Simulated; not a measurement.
## Run report: CaF2, single-point calculation (part 2 of 2)

The same run, continued: CaF2 (slab, 36 atoms in the cell); DFT PBE+D3(BJ), scalar-relativistic, plane waves, PAW, no spin polarisation; cutoff 420 eV, 3×3×1 k-mesh, Gaussian smearing of 0.05 eV. The structure derives from an entry of the Crystallography Open Database. It belongs to a series of runs on one base structure; here: the slab at its places in the relaxed adsorbed structure.

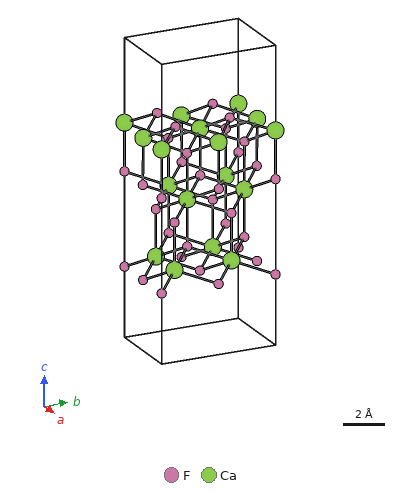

The structure as given in the input (ball-and-stick view of the cell of the calculation, with the vacuum cut short, seen slightly off an axis). An atom can appear more than once, as a periodic image.

### Output, continued
```
  k-point 1: bands = ["-40.7956", "-40.4924", "-40.4819", "-40.4788", "-40.4642", "-40.3661", "-40.3605", "-40.3017", "-40.2898", "-40.2815", "-40.2750", "-40.2613", "-24.3826", "-24.3596", "-24.3243", "-24.2788", "-24.2467", "-24.2129", "-24.1911", "-24.1759", "-24.0785", "-24.0525", "-24.0144", "-23.9477", "-23.8886", "-23.8238", "-23.7748", "-23.6382", "-23.4235", "-23.4212", "-23.3415", "-23.3155", "-23.3091", "-23.2502", "-23.1939", "-23.0778", "-21.7705", "-21.6370", "-21.5957", "-21.5304",
      "-21.5178", "-21.4759", "-21.4590", "-21.4325", "-21.4049", "-21.3984", "-21.3866", "-21.3797", "-21.3556", "-21.3173", "-21.2986", "-21.2956", "-21.2791", "-21.2722", "-21.2551", "-21.2257", "-21.2015", "-21.1730", "-21.1645", "-21.1251", "-21.1208", "-21.1006", "-20.9630", "-20.9483", "-20.9325", "-20.9247", "-20.9097", "-20.9011", "-20.8531", "-20.8002", "-20.7919", "-20.7587", "-6.5390", "-6.5318", "-6.4894", "-6.1856", "-6.1640", "-6.1603", "-6.1423", "-6.1256",
      "-6.1076", "-6.0826", "-6.0316", "-6.0006", "-5.9987", "-5.9878", "-5.9817", "-5.9105", "-5.8062", "-5.7923", "-5.7865", "-5.7744", "-5.7534", "-5.7295", "-5.6896", "-5.6639", "-5.5755", "-5.5669", "-5.5528", "-5.5103", "-5.4899", "-5.3551", "-5.3464", "-5.2305", "-5.2294", "-5.2107", "-5.1821", "-5.1524", "-5.0666", "-5.0043", "-4.9302", "-4.8957", "-4.8915", "-4.8728", "-4.8696", "-4.8613", "-4.8340", "-4.8070", "-4.8002", "-4.7779",
      "-4.6109", "-4.5768", "-4.5751", "-4.5388", "-4.5168", "-4.5036", "-4.4942", "-4.4736", "-4.4674", "-4.4588", "-4.4457", "-4.4262", "-4.4119", "-4.4043", "-4.3864", "-4.3392", "-4.3253", "-4.3136", "-4.2742", "-4.2336", "-4.2231", "-4.1883", "-4.1477", "-4.1002", "2.9181", "3.0941", "3.8449", "3.9593", "4.0774", "4.1102", "4.1392", "4.1638", "4.2137", "4.2634", "4.3507", "4.3989", "4.4196", "4.4540", "4.5370", "4.5957",
      "4.6114", "4.6965", "4.7623", "4.8107", "4.8188", "4.8357", "4.8944", "4.8997", "4.9433", "4.9665", "5.0337", "5.0679", "5.1702", "5.2213", "5.2386", "5.2581", "5.3087", "5.3342", "5.3892", "5.3994"]
  k-point 2: bands = ["-40.7956", "-40.4922", "-40.4833", "-40.4775", "-40.4643", "-40.3685", "-40.3578", "-40.3022", "-40.2899", "-40.2787", "-40.2779", "-40.2610", "-24.3867", "-24.3499", "-24.3303", "-24.2791", "-24.2456", "-24.2160", "-24.1822", "-24.1820", "-24.0693", "-24.0647", "-24.0123", "-23.9317", "-23.9077", "-23.8194", "-23.7752", "-23.6380", "-23.4230", "-23.4217", "-23.3660", "-23.3091", "-23.2601", "-23.2531", "-23.2274", "-23.0726", "-21.7701", "-21.6334", "-21.5904", "-21.5285",
      "-21.5204", "-21.4753", "-21.4585", "-21.4331", "-21.4142", "-21.4031", "-21.3863", "-21.3781", "-21.3440", "-21.3366", "-21.3055", "-21.2940", "-21.2796", "-21.2738", "-21.2541", "-21.2257", "-21.2028", "-21.1769", "-21.1510", "-21.1221", "-21.1180", "-21.0981", "-20.9614", "-20.9355", "-20.9317", "-20.9240", "-20.9157", "-20.8929", "-20.8631", "-20.7975", "-20.7952", "-20.7653", "-6.5380", "-6.5332", "-6.4890", "-6.1861", "-6.1630", "-6.1623", "-6.1416", "-6.1252",
      "-6.1010", "-6.0895", "-6.0304", "-6.0002", "-5.9985", "-5.9885", "-5.9815", "-5.9106", "-5.8106", "-5.7890", "-5.7872", "-5.7745", "-5.7520", "-5.7307", "-5.6820", "-5.6710", "-5.5783", "-5.5656", "-5.5518", "-5.5101", "-5.4893", "-5.3576", "-5.3448", "-5.2305", "-5.2291", "-5.2094", "-5.1756", "-5.1585", "-5.0659", "-5.0045", "-4.9307", "-4.8982", "-4.8936", "-4.8700", "-4.8695", "-4.8601", "-4.8357", "-4.8050", "-4.7974", "-4.7826",
      "-4.6098", "-4.5759", "-4.5751", "-4.5346", "-4.5304", "-4.5017", "-4.4832", "-4.4718", "-4.4715", "-4.4596", "-4.4431", "-4.4251", "-4.4128", "-4.4044", "-4.3894", "-4.3377", "-4.3319", "-4.3128", "-4.2709", "-4.2354", "-4.2220", "-4.1725", "-4.1659", "-4.0971", "2.9182", "3.0956", "3.8447", "3.9461", "4.0815", "4.1117", "4.1398", "4.1627", "4.2192", "4.2608", "4.3480", "4.3963", "4.4248", "4.4583", "4.5361", "4.6019",
      "4.6111", "4.6977", "4.7608", "4.8067", "4.8099", "4.8357", "4.8894", "4.9003", "4.9415", "4.9805", "5.0336", "5.0669", "5.1778", "5.2250", "5.2285", "5.2539", "5.3202", "5.3418", "5.3910", "5.3951"]
  k-point 4: bands = ["-40.7956", "-40.4925", "-40.4819", "-40.4788", "-40.4642", "-40.3662", "-40.3605", "-40.3017", "-40.2898", "-40.2818", "-40.2749", "-40.2613", "-24.3823", "-24.3599", "-24.3246", "-24.2787", "-24.2466", "-24.2127", "-24.1913", "-24.1761", "-24.0787", "-24.0525", "-24.0144", "-23.9477", "-23.8878", "-23.8240", "-23.7749", "-23.6382", "-23.4235", "-23.4211", "-23.3353", "-23.3224", "-23.3092", "-23.2502", "-23.1926", "-23.0782", "-21.7704", "-21.6366", "-21.5964", "-21.5305",
      "-21.5177", "-21.4759", "-21.4590", "-21.4325", "-21.4049", "-21.3988", "-21.3865", "-21.3797", "-21.3554", "-21.3175", "-21.2985", "-21.2953", "-21.2792", "-21.2719", "-21.2551", "-21.2261", "-21.2017", "-21.1732", "-21.1647", "-21.1250", "-21.1208", "-21.1008", "-20.9631", "-20.9485", "-20.9325", "-20.9247", "-20.9096", "-20.9014", "-20.8521", "-20.8002", "-20.7919", "-20.7584", "-6.5388", "-6.5317", "-6.4897", "-6.1863", "-6.1639", "-6.1602", "-6.1420", "-6.1254",
      "-6.1076", "-6.0828", "-6.0318", "-6.0004", "-5.9987", "-5.9879", "-5.9818", "-5.9105", "-5.8061", "-5.7920", "-5.7866", "-5.7743", "-5.7536", "-5.7292", "-5.6894", "-5.6641", "-5.5756", "-5.5674", "-5.5526", "-5.5107", "-5.4898", "-5.3549", "-5.3465", "-5.2308", "-5.2291", "-5.2106", "-5.1817", "-5.1525", "-5.0658", "-5.0044", "-4.9310", "-4.8960", "-4.8912", "-4.8728", "-4.8693", "-4.8611", "-4.8342", "-4.8070", "-4.8005", "-4.7774",
      "-4.6107", "-4.5768", "-4.5752", "-4.5385", "-4.5164", "-4.5043", "-4.4949", "-4.4739", "-4.4669", "-4.4587", "-4.4459", "-4.4261", "-4.4115", "-4.4043", "-4.3865", "-4.3389", "-4.3244", "-4.3143", "-4.2743", "-4.2335", "-4.2233", "-4.1889", "-4.1471", "-4.1004", "2.9181", "3.0941", "3.8449", "3.9599", "4.0770", "4.1106", "4.1395", "4.1640", "4.2132", "4.2635", "4.3510", "4.3988", "4.4189", "4.4542", "4.5364", "4.5960",
      "4.6106", "4.6965", "4.7622", "4.8108", "4.8187", "4.8356", "4.8946", "4.8995", "4.9434", "4.9664", "5.0340", "5.0678", "5.1703", "5.2214", "5.2385", "5.2577", "5.3090", "5.3345", "5.3894", "5.3995"]
```

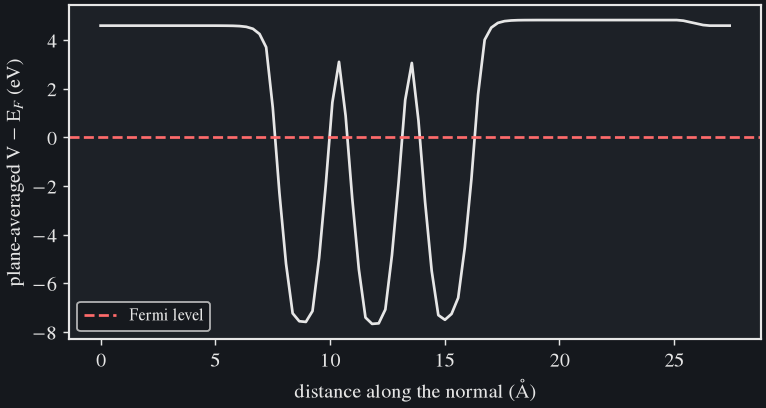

Plane average of the electrostatic potential energy of an electron across the cell, from the Fermi level. The vacuum level lies 4.82 eV above the Fermi level on the upper side and 4.59 eV on the lower.

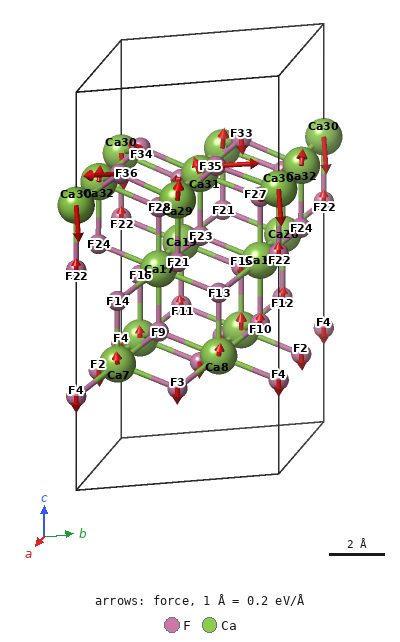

Forces on the atoms as red arrows (ball-and-stick view of the cell of the calculation, with the vacuum cut short, seen slightly off an axis; atoms are numbered from 1 in the order of the input); the smallest are left out. The largest act on F36 (0.33 eV/Å); F35 (0.32 eV/Å); Ca30 (0.27 eV/Å); F34 (0.25 eV/Å), among others. The geometry is not a stationary point of this energy.

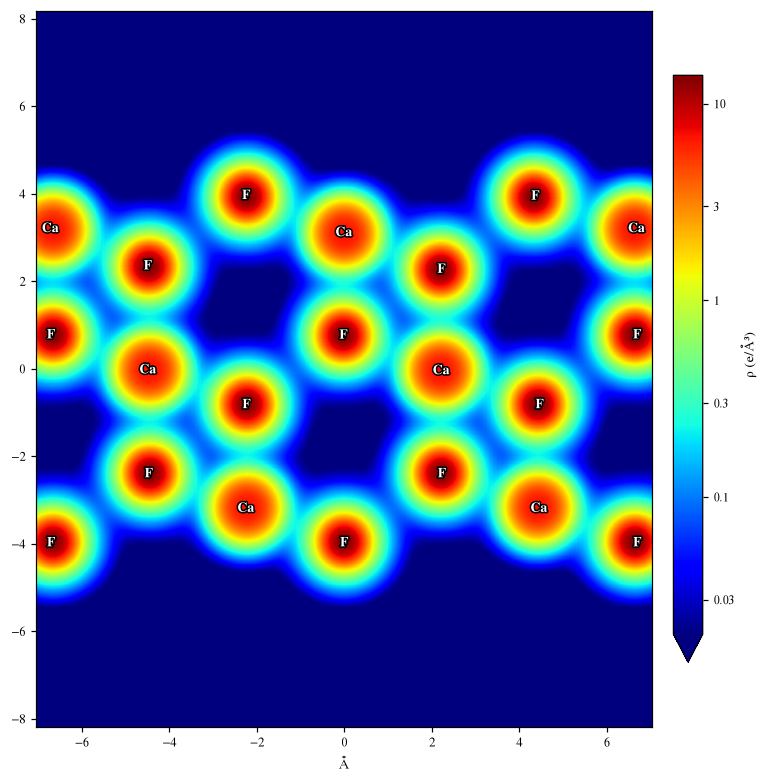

Valence charge density (pseudo) on the (110) plane of the calculation cell, a cut from vacuum to vacuum. Ca–F (2.31 Å): the density is about 0.25 e/Å³ at the midpoint. Ca–F (2.36 Å): ρ at the midpoint is about 0.23 e/Å³. Ca–F (2.39 Å): the density is about 0.21 e/Å³ at the midpoint. The density dies away to nearly zero in the vacuum. The plotted fields are those of the smooth pseudo-waves, so they aren't physical inside the PAW spheres.

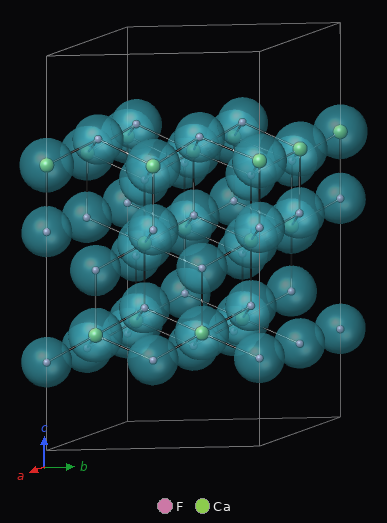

Isosurface of the valence electron density at 0.4 e/Å³ (cyan), seen slightly off an axis. Sticks mark near contacts. At this value the density breaks into separate islands; it holds about 85 % of the electrons treated as valence (semicore included). It is pinched off along the Ca–F (2.31 Å), Ca–F (2.36 Å) and Ca–F (2.40 Å) contacts. On the grid the lowest density along these lines, outside the cores, is 0.25 e/Å³ (Ca–F, 2.31 Å), 0.23 e/Å³ (Ca–F, 2.36 Å) and 0.21 e/Å³ (Ca–F, 2.40 Å).

The PBE+D3(BJ) single point behind this (36 atoms in its input) took 62 s on 4 threads of Arm Neoverse V2, with a peak memory of 4.6 GiB. Launch command: `dft run input.yaml --threads 4 --pin off --max-ram 10240MiB --backend cpu --events-out ev --progress --plain --runs-dir out`. The host was shared with other jobs. The program was a development build.
